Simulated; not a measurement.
# Single-point calculation, with input and output: ZrS

The run: single-point calculation of ZrS (slab, 6 atoms in the cell). Method and program: DFT PBE+D3(BJ), scalar-relativistic, plane waves, PAW, no spin polarisation.

The structure derives from an entry of the Crystallography Open Database. It belongs to a series of runs on one base structure; here: the substrate alone at its places in the stack. Figures and captions count atoms from 1; the log counts them from 0 in places.

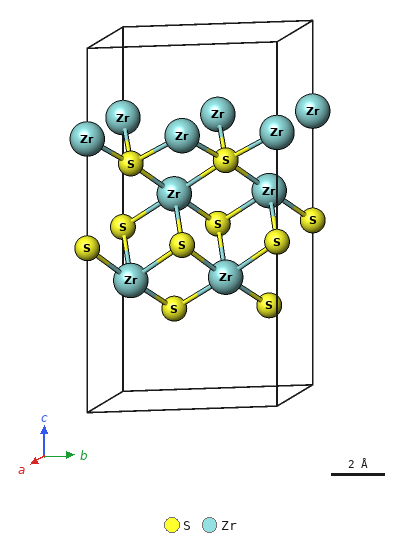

*The input geometry (ball-and-stick view of the 1 × 2 repeat of the cell, with the vacuum cut short, seen slightly off an axis). An atom can appear more than once, as a periodic image.*

Near neighbours in the periodic cell (some may lie outside the picture): S has 3 Zr at 2.55 Å; Zr has 6 S at 2.55 to 2.64 Å; S has 6 Zr at 2.47 to 2.64 Å; Zr has 3 S at 2.47 Å.

Key numbers:

```csv
quantity,value
outcome,converged
electrons treated,54
free energy,−15266.8861 eV
"work function, top face",4.12 eV
"work function, bottom face",5.24 eV
Fermi energy,0.555 eV
gap on the k-point mesh,none (metallic)
work function (upper face),4.12 eV
largest force (length of the vector),0.212 eV/Å
hardware,"4 threads of Arm Neoverse V1, 24 GiB of memory available, shared host"
wall time,9.8 s (CPU time 36 s)
peak memory,0.75 GiB
```

Input file:
```yaml
crystal:
  lattice:
    - [3.6542083364, 0.0, 0.0]
    - [-1.8271041682, 3.16463725, 0.0]
    - [0.0, 0.0, 33.9479537358]
  atoms:
    - { symbol: S, position: [0.3333333333, 0.6666666667, 0.2277742507] }
    - { symbol: Zr, position: [0.6666666667, 0.3333333333, 0.269836433] }
    - { symbol: S, position: [0.0, 0.0, 0.3164999704] }
    - { symbol: Zr, position: [0.3333333333, 0.6666666667, 0.3605002351] }
    - { symbol: S, position: [0.6666666667, 0.3333333333, 0.4050918834] }
    - { symbol: Zr, position: [0.0, 0.0, 0.4430005717] }
basis:
  ecutwfc: 420
kpoints:
  mp_grid: { grid: [12, 12, 1] }
hamiltonian:
  xc: pbe
  dispersion: d3bj
scf:
  occupations: { method: gaussian, width: 0.1 }
output:
  forces: true
  stress: true
  eigenvalues: true
  write_density: true
  write_potential: true
  elf: true
  volumetric_format: npy
efield:
  axis: 3
  dipole_correction: true
  ramp_width: 0.04
```

Command:
```bash
dft run input.yaml --threads 4 --pin off --max-ram 10240MiB --backend cpu --events-out ev --progress --plain --runs-dir out
```

Log:
```
Engine: dft, aarch64-unknown-linux-gnu
Pseudopotentials: kind: paw
Pseudopotential: S, paw, valence charge 6, recommended cutoff 420 eV (normal), S.paw
Pseudopotential: Zr, paw, valence charge 12, recommended cutoff 420 eV (normal), Zr.paw
Functional definition: PBE
  parameter kappa = 0.804
  parameter beta = 0.06672455060314922
  exchange = pbe_x(kappa = kappa, mu = beta*pi^2/3)
  correlation = pbe_c(beta = beta)
Crystal: 6 atoms, lattice volume = 392.582 Å³
Basis set: ecut = 420 eV, 7565 PW (Γ), exchange–correlation on 50×50×480 points (8 copies of the dense FFT grid, shifted against one another)
Bands: 33, of which v1, the nominal top of the filled ones, is band 27 counted from 1 (26 counted from 0)
Symmetry: 6 space group operations
Space group: P3m1 (ITA 156), of the structure as read, at distance tolerance 7.3e-5 Å
k-points: 19 of 144 (time reversal used)
Non-local potential: S, projectors of the file, l = 0: 2, l = 1: 2, l = 2: 2
Non-local potential: Zr, projectors of the file, l = 0: 3, l = 1: 2, l = 2: 2, l = 3: 2
PAW form: soft (Blöchl's): semilocal exchange-correlation on the pseudo side does not see the compensation charge
PAW one-centre angular grid: S, 110 points (default); XC on 64 Gauss nodes
PAW one-centre angular grid: Zr, 590 points (default); XC on 64 Gauss nodes
Initial density: superposition of atomic densities (neutral atoms: chi_scale 0, normalization atom), corrected by the library's trained network
Initial wavefunctions: pseudopotential atomic-orbital guess
Functional: x = pbe(κ = 0.804, μ = 0.2195149727645171), c = pbe(β = 0.06672455060314922)
SCF iter   1: F=—  HF=-15266.947995 eV  |F-HF|=—  |Δ(HF+E_count)|=         —  Δρ=3.82e-3  dr2=2.32e0  ethr=1.77e-3  p=0.124 e·Å  D=5.70e-2 V/Å  ΔV_dip=-1.94 eV  dr2_dipole=7.88e-1  V_vac-E_F(+/−)=3.86/5.79 eV  ⟨swp⟩=8.2  Hψ=3246  notcnv=0
efield: sawtooth ramp at fractional position 0.8154 (placed from the atoms, in the widest stretch of the axis that holds none; the zero of the levels goes with the place), width 0.0400; the density the first Hamiltonian is built on has a dipole p = 0.124 e·Å; the dipole correction subtracts the counter field D = 5.70e-2 V/Å, which shifts the + side's vacuum level by -1.94 eV against the − side's; the planar-averaged density in the ramp window peaks in size at 7.5e-7 e/Å³
preconditioner: auto → LDOS  [metal: Δε(μ)=0.023 eV  Ē_g=7.274 eV  σ=0.100 eV  W_gap=0.13  n_scr=20 (ndim 8)  ℏωp=10.3 eV  f_vac=0.663  D(μ)=6.02/eV (n_scr^D=16)  β→1.0]
SCF iter   2: F=—  HF=-15266.890033 eV  |F-HF|=—  |Δ(HF+E_count)|=   5.80e-2  Δρ=1.62e-3  dr2=1.77e-1  ethr=1.77e-3  p=0.076 e·Å  D=3.50e-2 V/Å  ΔV_dip=-1.19 eV  dr2_dipole=4.65e-2  V_vac-E_F(+/−)=4.16/5.35 eV  ⟨swp⟩=1.0  Hψ=779  notcnv=0
SCF iter   3: F=—  HF=-15266.886338 eV  |F-HF|=—  |Δ(HF+E_count)|=   3.69e-3  Δρ=6.45e-4  dr2=1.32e-2  ethr=3.27e-4  p=0.071 e·Å  D=3.27e-2 V/Å  ΔV_dip=-1.11 eV  dr2_dipole=3.23e-3  V_vac-E_F(+/−)=4.13/5.24 eV  ⟨swp⟩=1.3  Hψ=614  notcnv=0  defer=12
SCF iter   4: F=—  HF=-15266.885961 eV  |F-HF|=—  |Δ(HF+E_count)|=   3.78e-4  Δρ=1.44e-4  dr2=3.85e-4  ethr=2.45e-5  p=0.070 e·Å  D=3.23e-2 V/Å  ΔV_dip=-1.10 eV  dr2_dipole=4.42e-5  V_vac-E_F(+/−)=4.14/5.23 eV  ⟨swp⟩=2.3  Hψ=762  notcnv=0  defer=12
SCF iter   5: F=—  HF=-15266.885964 eV  |F-HF|=—  |Δ(HF+E_count)|=   3.22e-6  Δρ=5.37e-5  dr2=6.58e-5  ethr=7.13e-7  p=0.071 e·Å  D=3.27e-2 V/Å  ΔV_dip=-1.11 eV  dr2_dipole=4.96e-6  V_vac-E_F(+/−)=4.13/5.24 eV  ⟨swp⟩=2.2  Hψ=894  notcnv=0  defer=12
SCF iter   6: F=—  HF=-15266.886088 eV  |F-HF|=—  |Δ(HF+E_count)|=   1.24e-4  Δρ=2.21e-5  dr2=2.15e-5  ethr=1.22e-7  p=0.071 e·Å  D=3.29e-2 V/Å  ΔV_dip=-1.12 eV  dr2_dipole=3.92e-6  V_vac-E_F(+/−)=4.12/5.24 eV  ⟨swp⟩=2.0  Hψ=749  notcnv=0  defer=8
SCF iter   7: F=—  HF=-15266.886088 eV  |F-HF|=—  |Δ(HF+E_count)|=   3.02e-7  Δρ=8.66e-6  dr2=1.04e-6  ethr=3.99e-8  p=0.071 e·Å  D=3.29e-2 V/Å  ΔV_dip=-1.12 eV  dr2_dipole=3.49e-8  V_vac-E_F(+/−)=4.12/5.24 eV  ⟨swp⟩=1.8  Hψ=698  notcnv=0  defer=8
SCF iter   8: F=—  HF=-15266.886089 eV  |F-HF|=—  |Δ(HF+E_count)|=   2.57e-7  Δρ=2.48e-6  dr2=1.10e-7  ethr=1.85e-10  p=0.072 e·Å  D=3.30e-2 V/Å  ΔV_dip=-1.12 eV  dr2_dipole=3.60e-8  V_vac-E_F(+/−)=4.12/5.24 eV  ⟨swp⟩=18.9  Hψ=6092  notcnv=0
SCF iter   9: F=-15266.886089 eV  HF=-15266.886089 eV  |F-HF|=5.06e-9  |Δ(HF+E_count)|=   3.96e-8  Δρ=1.13e-6  dr2=2.08e-8  ethr=1.85e-10  p=0.072 e·Å  D=3.30e-2 V/Å  ΔV_dip=-1.12 eV  dr2_dipole=1.63e-9  V_vac-E_F(+/−)=4.12/5.24 eV  ⟨swp⟩=10.5  Hψ=4437  notcnv=0
SCF 1 converged in 9 iterations: F = -15266.886089 eV  dr2 = 2.08e-8
  greatest PAW one-centre occupation: 0.996 electrons in one spin orbital (limit 2), on the Zr atom at site 5 (counted from 0), in its partial waves of l = 0
SCF converged after 9 iterations
Free energy (F): -15266.886089 eV
Harris-Foulkes:  -15266.886089 eV  (|F-HF|=5.06e-9)
Internal energy: -15266.854661 eV  (E = F + TS)
E sigma→0 (E₀):  -15266.870375 eV
Entropy (-TS):   -0.031428 eV (-5.238 meV/atom)
Fermi energy:    0.555069 eV
Dipole field:    D = 0.032977 V/Å  (p = 0.071545 e·Å, saw-weighted, corrected)
Work function:   Φ+ = 4.1167 eV   Φ− = 5.2362 eV
Levels:          The Fermi level and band energies are counted from a zero that moves with the ramp; work functions are not
--- Per-component energies (eV) ---
  E_band       = -954.655788
  E_kinetic    = 1330.590097
  E_local      = -72739.963698  (includes V_loc(G=0)·N_el)
  E_nonlocal   = 323.331887
  E_hartree    = 35614.523332
  E_xc         = -780.872402
  E_vxc        = -841.492279  (∫ρ·V_xc dr)
  E_paw        = -10663.022211  (= ΣΔE_a)
  E_vpaw       = -255.655778  (= ΣTr[D̂ρ^β])
  E_aug_tail   = 0.000080  (compensation charges beyond the density's cutoff)
  E_efield     = 0.001180  (sawtooth field / dipole correction)
  E_vefield    = -0.518569  (∫n·V_field dr)
  E_ewald      = 31650.863346
  E_disp       = -2.306271  (pairwise vdW)
  E_smearing   = -0.031428  (= −TS)
  E_closure    = 0.000000  (closes the sum)
  Σ components = -15266.886089   (vs F -15266.886089, Δ=0.00e0)
--- Forces (eV/Å), atoms counted from 1 ---
  atom   1  S      0.00000000     0.00000000     0.00047826
  atom   2  Zr     0.00000000     0.00000000    -0.01759618
  atom   3  S      0.00000000     0.00000000    -0.12481858
  atom   4  Zr     0.00000000    -0.00000000     0.19378903
  atom   5  S      0.00000000    -0.00000000     0.15984880
  atom   6  Zr     0.00000000     0.00000000    -0.21167219
  max |Σ_I F_I| component: 2.91e-5 eV/Å
--- Stress (GPa, compression-positive) ---
       -0.785042       0.000000      -0.000000
        0.000000      -0.785042       0.000000
       -0.000000       0.000000      -0.047193
  P = ⅓ Tr σ = -0.5391 GPa (-5.391 kbar)
--- Band table (eV; the first three rows and the last of 19) ---
  k-point 0: bands = ["-49.3934", "-49.3067", "-48.9736", "-27.6534", "-27.3958", "-27.3956", "-27.3956", "-27.2701", "-27.2701", "-27.1400", "-26.9093", "-26.9093", "-15.1505", "-14.3355", "-12.4640", "-6.9527", "-5.2771", "-5.2771", "-5.1103", "-4.1896", "-4.1896", "-2.7827", "-2.0912", "-2.0912", "-0.4126", "-0.4126", "-0.2864", "-0.0003", "0.7774", "0.7774", "0.8517", "1.0315", "1.0315"]
  k-point 1: bands = ["-49.3919", "-49.3054", "-48.9723", "-27.6458", "-27.4270", "-27.4003", "-27.3835", "-27.2892", "-27.2741", "-27.1376", "-26.9273", "-26.9132", "-15.0850", "-14.3274", "-12.4444", "-6.8707", "-5.5105", "-5.2564", "-4.9235", "-4.4229", "-4.2253", "-2.9244", "-2.1473", "-2.1218", "-0.5746", "-0.3742", "-0.2933", "0.1685", "0.7343", "0.8230", "1.0010", "1.1434", "1.1609"]
  k-point 2: bands = ["-49.3879", "-49.3017", "-48.9687", "-27.6250", "-27.4872", "-27.4129", "-27.3752", "-27.3390", "-27.2849", "-27.1324", "-26.9759", "-26.9240", "-14.9063", "-14.3100", "-12.3839", "-6.6558", "-5.7857", "-5.2127", "-5.0056", "-4.7338", "-4.3215", "-3.2452", "-2.2445", "-2.2432", "-0.9640", "-0.4893", "0.0612", "0.4532", "0.7519", "0.8361", "1.2269", "1.5113", "1.6576"]
  k-point 18: bands = ["-49.3683", "-49.2840", "-48.9512", "-27.6202", "-27.6149", "-27.5311", "-27.4523", "-27.4407", "-27.3420", "-27.1240", "-27.1136", "-27.0569", "-14.2001", "-14.1381", "-11.9455", "-6.4375", "-6.0979", "-5.9270", "-5.4238", "-5.2463", "-5.1405", "-3.8610", "-2.8995", "-2.5771", "-0.2623", "0.0521", "0.4388", "1.0803", "1.3534", "1.8411", "2.2875", "2.3184", "2.7251"]
```

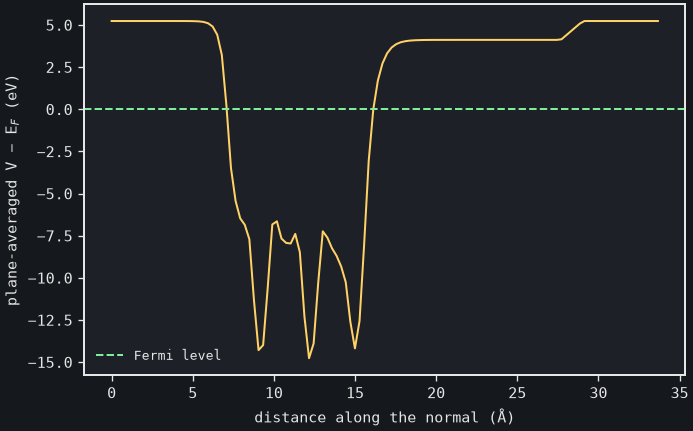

*Plane average of the electrostatic potential energy of an electron across the cell, from the Fermi level.*

The vacuum level lies 4.12 eV above the Fermi level on the upper side and 5.24 eV on the lower.

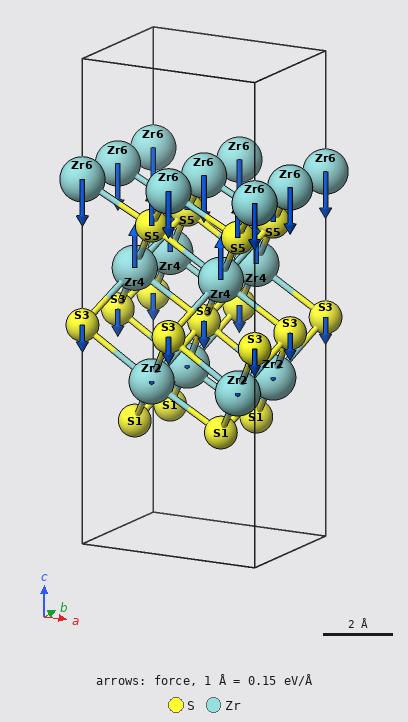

*Forces on the atoms as blue arrows (ball-and-stick view of the 2 × 2 repeat of the cell, with the vacuum cut short, seen slightly off an axis; atoms are numbered from 1 in the order of the input).*

The largest act on Zr6 (0.21 eV/Å); Zr4 (0.19 eV/Å); S5 (0.16 eV/Å); S3 (0.12 eV/Å). The geometry is not a stationary point of this energy.

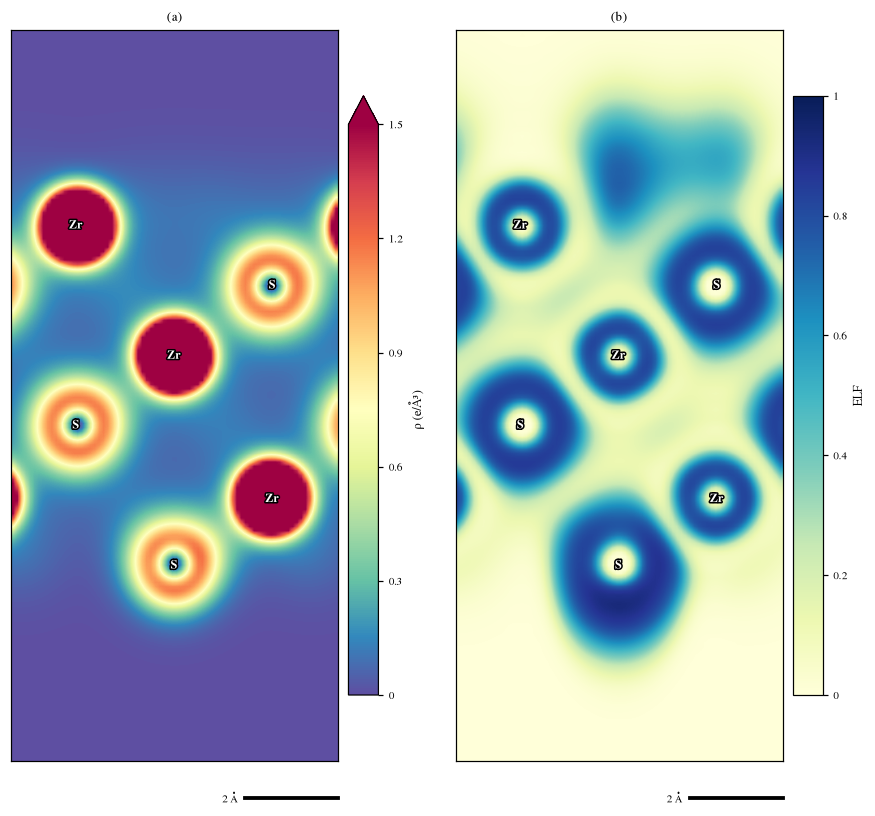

*(a) valence pseudo-density; (b) ELF on the (110) plane of the calculation cell, a cut from vacuum to vacuum.*

The section cuts through S and Zr sites. Zr–S (2.55 Å): ρ is about 0.45 e/Å³ halfway; the ELF is about 0.40 at the midpoint (a polar contact without a shared pair, in a metal). Zr–S (2.60 Å): the density is about 0.34 e/Å³ at the midpoint; the ELF is about 0.20 at the midpoint; no shared pair; the contact is polar. The density dies away to nearly zero in the vacuum. The strong features right at Zr lie inside the PAW spheres (semicore, d or f shells) and say nothing about bonding. In a PAW calculation such maps are meaningful between the atoms, not at the nuclei.

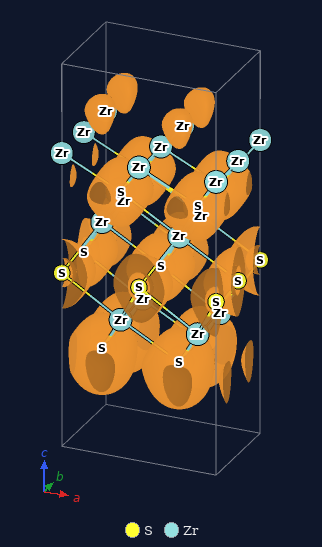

*Isosurface of the electron localisation function at 0.65 (orange), seen slightly off an axis. Core shells and regions of very low density are left out. Sticks mark near contacts.*

Along the contacts the grid gives the following. Zr–S (2.47 Å): the ELF is about 0.30 at the midpoint; a polar contact without a shared pair, in a metal. Zr–S (2.55 Å): the ELF is about 0.40 at the midpoint (a polar contact without a shared pair, in a metal).
